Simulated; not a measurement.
# Single-point calculation of ZrSe₂

- system: ZrSe₂ (slab, 6 atoms in the cell)
- method: DFT PBE+D3(BJ), scalar-relativistic, plane waves, PAW, PAW set soft_1, no spin polarisation

The structure derives from an entry of the Crystallography Open Database. Figures and captions count atoms from 1; the log counts them from 0 in places.

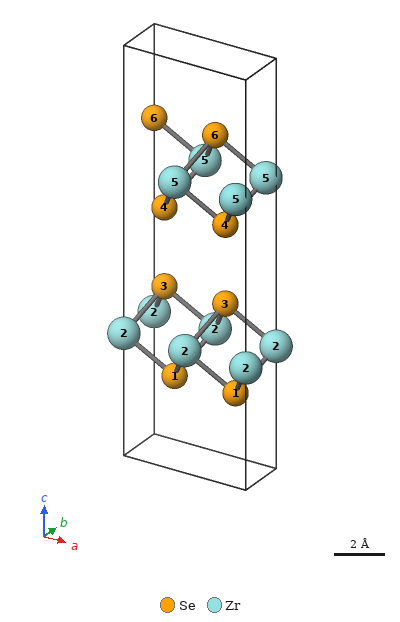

**Figure 1.** The structure (ball-and-stick view of the 2 × 1 repeat of the cell, with the vacuum cut short, seen slightly off an axis; atoms are numbered from 1 in the order of the input).

### Results in brief

- outcome: converged
- electrons treated: 88
- free energy: −30254.0599 eV
- vacuum level above the Fermi level, top face: 5.34 eV
- vacuum level above the Fermi level, bottom face: 5.34 eV
- Fermi energy: 2.058 eV
- gap on the k-point mesh: 0.34 eV
- work function (upper face): 5.34 eV
- largest force (length of the vector): 0.083 eV/Å
- hardware: 2 threads of Intel Xeon (Sapphire Rapids), 64 GiB of memory available, shared host
- wall time: 24 s (CPU time 47 s)
- peak memory: 0.84 GiB

### Input
```yaml
crystal:
  lattice:
    - [3.7546299408, 0.0, 0.0]
    - [-1.8773149704, 3.2516049106, 0.0]
    - [0.0, 0.0, 23.8752160697]
  atoms:
    - { symbol: Se, position: [0.6666666667, 0.3333333333, 0.1884799696] }
    - { symbol: Zr, position: [0.0, 0.0, 0.2552355547] }
    - { symbol: Se, position: [0.3333333333, 0.6666666667, 0.3219911398] }
    - { symbol: Se, position: [0.5, 1.3333333333, 0.4773824036] }
    - { symbol: Zr, position: [-0.1666666667, 1.0, 0.5441379887] }
    - { symbol: Se, position: [0.1666666667, 1.6666666667, 0.6108935738] }
basis:
  ecutwfc: 420
kpoints:
  mp_grid: { grid: [9, 9, 1] }
hamiltonian:
  xc: pbe
  pseudopotentials: { kind: paw, paw: { folder: soft_1 } }
  dispersion: d3bj
scf:
  occupations: { method: gaussian, width: 0.05 }
output:
  forces: true
  eigenvalues: true
efield:
  axis: 3
  dipole_correction: true
  ramp_width: 0.04
```

Launched with:
```bash
dft run input.yaml --threads 2 --pin off --max-ram 6144MiB --backend cpu --events-out ev --progress --plain --runs-dir out
```

### Output
```
Engine: dft, x86_64-unknown-linux-gnu
Pseudopotentials: kind: paw
Pseudopotential: Se, paw, valence charge 16, recommended cutoff 420 eV (normal), [file]
Pseudopotential: Zr, paw, valence charge 12, recommended cutoff 420 eV (normal), [file]
Functional definition: PBE
  parameter kappa = 0.804
  parameter beta = 0.06672455060314922
  exchange = pbe_x(kappa = kappa, mu = beta*pi^2/3)
  correlation = pbe_c(beta = beta)
Crystal: 6 atoms, lattice volume = 291.482 Å³
Basis set: ecut = 420 eV, 5719 PW (Γ), exchange–correlation on 54×54×320 points (8 copies of the dense FFT grid, shifted against one another)
Bands: 53, of which v1, the nominal top of the filled ones, is band 44 counted from 1 (43 counted from 0)
Symmetry: 1 space group operations
k-points: 41 of 81 (time reversal used)
Non-local potential: Se, projectors of the file, l = 0: 2, l = 1: 2, l = 2: 3, l = 3: 1
Non-local potential: Zr, projectors of the file, l = 0: 3, l = 1: 2, l = 2: 2, l = 3: 1
PAW form: soft (Blöchl's): semilocal exchange-correlation on the pseudo side does not see the compensation charge
PAW one-centre angular grid: Se, 590 points (default); XC on 64 Gauss nodes
PAW one-centre angular grid: Zr, 590 points (default); XC on 64 Gauss nodes
Initial density: superposition of atomic densities (neutral atoms: chi_scale 0, normalization atom)
Initial wavefunctions: pseudopotential atomic-orbital guess
Functional: x = pbe(κ = 0.804, μ = 0.2195149727645171), c = pbe(β = 0.06672455060314922)
SCF iter   1: F=—  HF=-30254.985756 eV  |F-HF|=—  |Δ(HF+E_count)|=         —  Δρ=2.74e-2  dr2=3.34e0  ethr=3.10e-3  p=0.000 e·Å  D=2.26e-6 V/Å  ΔV_dip=-0.00 eV  dr2_dipole=1.18e-8  V_vac-E_F(+/−)=6.55/6.55 eV  ⟨swp⟩=7.1  Hψ=8124  notcnv=0  defer=2
efield: sawtooth ramp at fractional position 0.8797 (placed from the atoms, in the widest stretch of the axis that holds none; the zero of the levels goes with the place), width 0.0400; the density the first Hamiltonian is built on has a dipole p = 0.000 e·Å; the dipole correction subtracts the counter field D = 2.26e-6 V/Å, which shifts the + side's vacuum level by -0.00 eV against the − side's; the planar-averaged density in the ramp window peaks in size at 1.0e-5 e/Å³
preconditioner: auto → Resta (q_TF=auto, 2.235 Å⁻¹)  ε∞=3.3  [insulator: Δε(μ)=0.924 eV  Ē_g=8.173 eV  σ=0.050 eV  W_gap=1.00  n_scr=70 (ndim 8)  ℏωp=12.3 eV  f_vac=0.455  D(μ)=0.00/eV (n_scr^D=0)  ε∞_Penn≈3.3  vacuum switching on, ρ_ref=4.8e-3 e/Å³]
SCF iter   2: F=—  HF=-30254.169323 eV  |F-HF|=—  |Δ(HF+E_count)|=   8.16e-1  Δρ=1.21e-2  dr2=6.72e-1  ethr=3.10e-3  p=0.000 e·Å  D=1.68e-5 V/Å  ΔV_dip=-0.00 eV  dr2_dipole=2.24e-8  V_vac-E_F(+/−)=6.19/6.19 eV  ⟨swp⟩=3.0  Hψ=3495  notcnv=0  defer=117
SCF iter   3: F=—  HF=-30254.066190 eV  |F-HF|=—  |Δ(HF+E_count)|=   1.03e-1  Δρ=6.18e-3  dr2=1.26e-1  ethr=7.64e-4  p=-0.000 e·Å  D=-1.97e-5 V/Å  ΔV_dip=0.00 eV  dr2_dipole=5.21e-8  V_vac-E_F(+/−)=5.69/5.69 eV  ⟨swp⟩=2.2  Hψ=2918  notcnv=0  defer=117
SCF iter   4: F=—  HF=-30254.057089 eV  |F-HF|=—  |Δ(HF+E_count)|=   9.10e-3  Δρ=1.69e-3  dr2=9.21e-3  ethr=1.43e-4  p=0.000 e·Å  D=3.23e-5 V/Å  ΔV_dip=-0.00 eV  dr2_dipole=1.09e-7  V_vac-E_F(+/−)=5.48/5.48 eV  ⟨swp⟩=2.3  Hψ=3000  notcnv=0  defer=117
SCF iter   5: F=—  HF=-30254.059584 eV  |F-HF|=—  |Δ(HF+E_count)|=   2.50e-3  Δρ=3.72e-4  dr2=7.58e-4  ethr=1.05e-5  p=-0.000 e·Å  D=-9.73e-5 V/Å  ΔV_dip=0.00 eV  dr2_dipole=1.12e-6  V_vac-E_F(+/−)=5.38/5.38 eV  ⟨swp⟩=2.0  Hψ=2619  notcnv=0  defer=117
SCF iter   6: F=—  HF=-30254.059943 eV  |F-HF|=—  |Δ(HF+E_count)|=   3.58e-4  Δρ=2.41e-4  dr2=1.76e-3  ethr=8.61e-7  p=0.001 e·Å  D=3.20e-4 V/Å  ΔV_dip=-0.01 eV  dr2_dipole=1.13e-5  V_vac-E_F(+/−)=5.34/5.34 eV  ⟨swp⟩=2.3  Hψ=3956  notcnv=0  defer=117
SCF iter   7: F=—  HF=-30254.059799 eV  |F-HF|=—  |Δ(HF+E_count)|=   1.44e-4  Δρ=1.13e-4  dr2=1.21e-4  ethr=8.61e-7  p=-0.000 e·Å  D=-4.69e-5 V/Å  ΔV_dip=0.00 eV  dr2_dipole=2.64e-7  V_vac-E_F(+/−)=5.35/5.35 eV  ⟨swp⟩=2.0  Hψ=2504  notcnv=0  defer=117
SCF iter   8: F=—  HF=-30254.059780 eV  |F-HF|=—  |Δ(HF+E_count)|=   1.92e-5  Δρ=3.94e-5  dr2=1.08e-5  ethr=1.38e-7  p=0.000 e·Å  D=1.93e-5 V/Å  ΔV_dip=-0.00 eV  dr2_dipole=4.32e-8  V_vac-E_F(+/−)=5.34/5.34 eV  ⟨swp⟩=2.2  Hψ=2856  notcnv=0  defer=117
SCF iter   9: F=—  HF=-30254.059850 eV  |F-HF|=—  |Δ(HF+E_count)|=   7.04e-5  Δρ=1.05e-5  dr2=5.71e-7  ethr=1.23e-8  p=-0.000 e·Å  D=-2.77e-5 V/Å  ΔV_dip=0.00 eV  dr2_dipole=9.32e-8  V_vac-E_F(+/−)=5.34/5.34 eV  ⟨swp⟩=3.0  Hψ=4131  notcnv=0  defer=117
SCF iter  10: F=—  HF=-30254.059851 eV  |F-HF|=—  |Δ(HF+E_count)|=   2.96e-7  Δρ=7.04e-6  dr2=1.12e-6  ethr=1.14e-10  p=0.000 e·Å  D=7.97e-5 V/Å  ΔV_dip=-0.00 eV  dr2_dipole=6.66e-7  V_vac-E_F(+/−)=5.34/5.34 eV  ⟨swp⟩=14.2  Hψ=10796  notcnv=0
SCF iter  11: F=-30254.059851 eV  HF=-30254.059851 eV  |F-HF|=5.02e-9  |Δ(HF+E_count)|=   1.51e-7  Δρ=1.81e-6  dr2=1.39e-8  ethr=1.14e-10  p=-0.000 e·Å  D=-7.66e-8 V/Å  ΔV_dip=0.00 eV  dr2_dipole=1.92e-10  V_vac-E_F(+/−)=5.34/5.34 eV  ⟨swp⟩=4.4  Hψ=8818  notcnv=0
SCF 1 converged in 11 iterations: F = -30254.059851 eV  dr2 = 1.39e-8
  greatest PAW one-centre occupation: 1.000 electrons in one spin orbital (limit 2), on the Se atom at site 3 (counted from 0), in its partial waves of l = 2
```

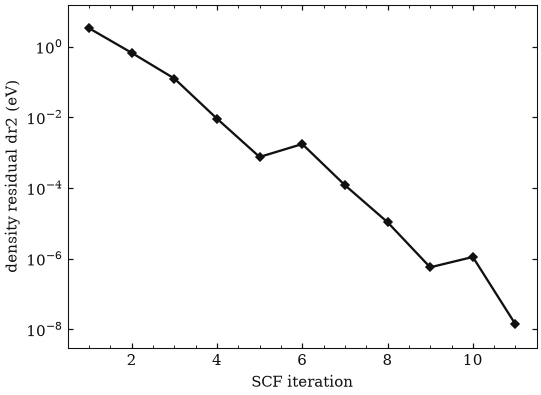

**Figure 2.** Convergence of the self-consistent field: density residual dr2 against the SCF iteration. The residual comes down, with one marked jump up, by a factor of about 2.5, at step 6.

```
SCF converged after 11 iterations
Free energy (F): -30254.059851 eV
Harris-Foulkes:  -30254.059851 eV  (|F-HF|=5.02e-9)
Internal energy: -30254.059851 eV  (E = F + TS)
E sigma→0 (E₀):  -30254.059851 eV
Entropy (-TS):   -0.000000 eV (-0.000 meV/atom)
Fermi energy:    2.058160 eV
Dipole field:    D = 0.000015 V/Å  (p = 0.000025 e·Å, saw-weighted, corrected)
Work function:   Φ+ = 5.3407 eV   Φ− = 5.3410 eV
Levels:          The Fermi level and band energies are counted from a zero that moves with the ramp; work functions are not
--- Per-component energies (eV) ---
  E_band       = -2394.285301
  E_kinetic    = 1074.503703
  E_local      = -61589.859097  (includes V_loc(G=0)·N_el)
  E_nonlocal   = -1272.367423
  E_hartree    = 30531.023786
  E_xc         = -651.712720
  E_vxc        = -729.350018  (∫ρ·V_xc dr)
  E_paw        = -14446.613488  (= ΣΔE_a)
  E_vpaw       = -939.254606  (= ΣTr[D̂ρ^β])
  E_aug_tail   = -0.001561  (compensation charges beyond the density's cutoff)
  E_efield     = 0.000000  (sawtooth field / dipole correction)
  E_vefield    = 0.000000  (∫n·V_field dr)
  E_ewald      = 16102.825701
  E_disp       = -1.858753  (pairwise vdW)
  E_smearing   = -0.000000  (= −TS)
  E_closure    = 0.000000  (closes the sum)
  Σ components = -30254.059851   (vs F -30254.059851, Δ=0.00e0)
--- Forces (eV/Å), atoms counted from 1 ---
  atom   1  Se    -0.00182676     0.00069072     0.00672561
  atom   2  Zr    -0.00042231    -0.00005442     0.04574598
  atom   3  Se    -0.00604415     0.00198994     0.08268650
  atom   4  Se     0.00604410    -0.00198986    -0.08268211
  atom   5  Zr     0.00042234     0.00005440    -0.04572761
  atom   6  Se     0.00182676    -0.00069073    -0.00675091
  max |Σ_I F_I| component: 2.55e-6 eV/Å
--- Band table (eV; the first three rows and the last of 41) ---
  k-point 0: bands = ["-47.5686", "-47.5686", "-45.0057", "-45.0057", "-45.0053", "-45.0053", "-44.9994", "-44.9993", "-44.9985", "-44.9985", "-44.9981", "-44.9981", "-44.9921", "-44.9921", "-44.9921", "-44.9920", "-44.9854", "-44.9854", "-44.9853", "-44.9853", "-44.9848", "-44.9848", "-25.6136", "-25.6136", "-25.4986", "-25.4985", "-25.4979", "-25.4979", "-11.1930", "-11.1488", "-10.3173", "-10.2550", "-2.4419", "-2.1660", "-0.6388", "-0.6346", "-0.6323", "-0.6282", "0.3458", "0.9405", "1.8529", "1.8691", "1.8758", "1.8914", "2.9739", "2.9750", "2.9762", "2.9772", "3.4122", "3.6264", "6.3058", "6.3440", "6.3499"]
  k-point 1: bands = ["-47.5672", "-47.5672", "-45.0057", "-45.0056", "-45.0052", "-45.0051", "-44.9993", "-44.9993", "-44.9985", "-44.9985", "-44.9980", "-44.9980", "-44.9921", "-44.9920", "-44.9919", "-44.9919", "-44.9854", "-44.9854", "-44.9853", "-44.9853", "-44.9848", "-44.9847", "-25.6079", "-25.6079", "-25.5222", "-25.5222", "-25.5033", "-25.5033", "-11.0820", "-11.0385", "-10.3084", "-10.2502", "-2.2824", "-2.0147", "-1.0329", "-0.9399", "-0.5782", "-0.5737", "0.7149", "0.9167", "0.9540", "1.1762", "1.4589", "1.4732", "3.0103", "3.0313", "3.4209", "3.4221", "3.6777", "3.9293", "5.7167", "5.7505", "6.2498"]
  k-point 2: bands = ["-47.5639", "-47.5638", "-45.0056", "-45.0056", "-45.0048", "-45.0048", "-44.9992", "-44.9992", "-44.9984", "-44.9984", "-44.9979", "-44.9979", "-44.9920", "-44.9919", "-44.9916", "-44.9915", "-44.9854", "-44.9854", "-44.9852", "-44.9851", "-44.9846", "-44.9846", "-25.5947", "-25.5947", "-25.5808", "-25.5808", "-25.5162", "-25.5162", "-10.7911", "-10.7504", "-10.2803", "-10.2329", "-1.9031", "-1.6808", "-1.4736", "-1.3267", "-0.4849", "-0.4767", "-0.4715", "-0.4040", "0.9205", "0.9755", "0.9841", "1.1934", "2.7206", "2.7759", "3.9904", "3.9973", "4.1017", "4.3400", "5.3777", "5.6617", "6.2209"]
  k-point 40: bands = ["-47.5581", "-47.5581", "-45.0055", "-45.0055", "-45.0043", "-45.0043", "-44.9991", "-44.9991", "-44.9983", "-44.9982", "-44.9977", "-44.9977", "-44.9919", "-44.9918", "-44.9908", "-44.9907", "-44.9854", "-44.9853", "-44.9850", "-44.9850", "-44.9844", "-44.9844", "-25.6708", "-25.6708", "-25.5688", "-25.5688", "-25.5497", "-25.5496", "-10.3473", "-10.3131", "-10.1172", "-10.0833", "-2.2760", "-2.2642", "-1.5865", "-1.4748", "-0.8056", "-0.6633", "-0.6347", "-0.5728", "0.1882", "0.2366", "0.3541", "0.5315", "2.7667", "2.8560", "4.2035", "4.2931", "4.7706", "4.7964", "5.9204", "6.0870", "6.7379"]
```

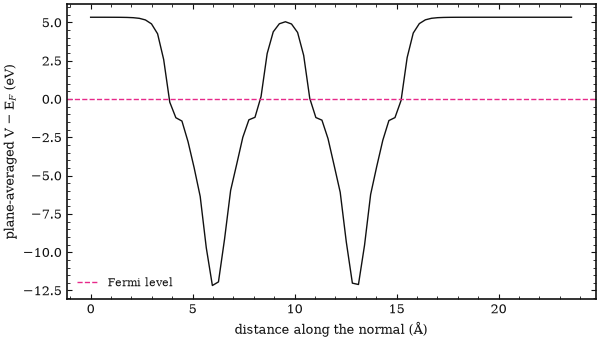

**Figure 3.** Plane average of the electrostatic potential energy of an electron across the cell, from the Fermi level. The vacuum level lies 5.34 eV above the Fermi level.

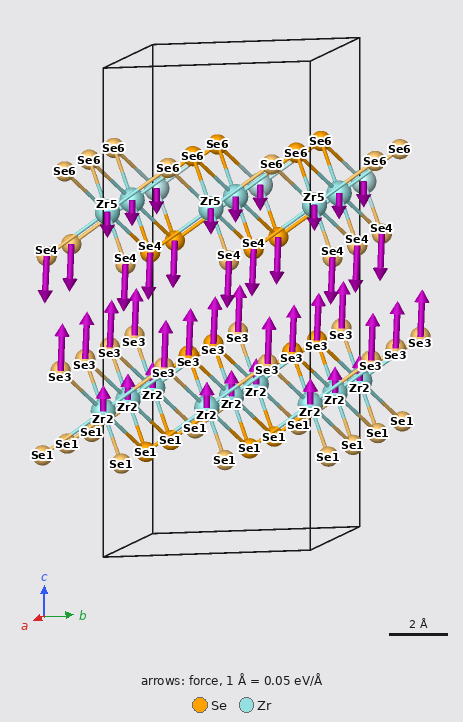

**Figure 4.** Forces on the atoms as pink arrows (ball-and-stick view of the 2 × 2 repeat of the cell, with the vacuum cut short, seen slightly off an axis; neighbours outside the cell are drawn fainter; atoms are numbered from 1 in the order of the input). The largest act on Se3, Se4 (0.08 eV/Å); Zr2, Zr5 (0.05 eV/Å). The geometry is not a stationary point of this energy.
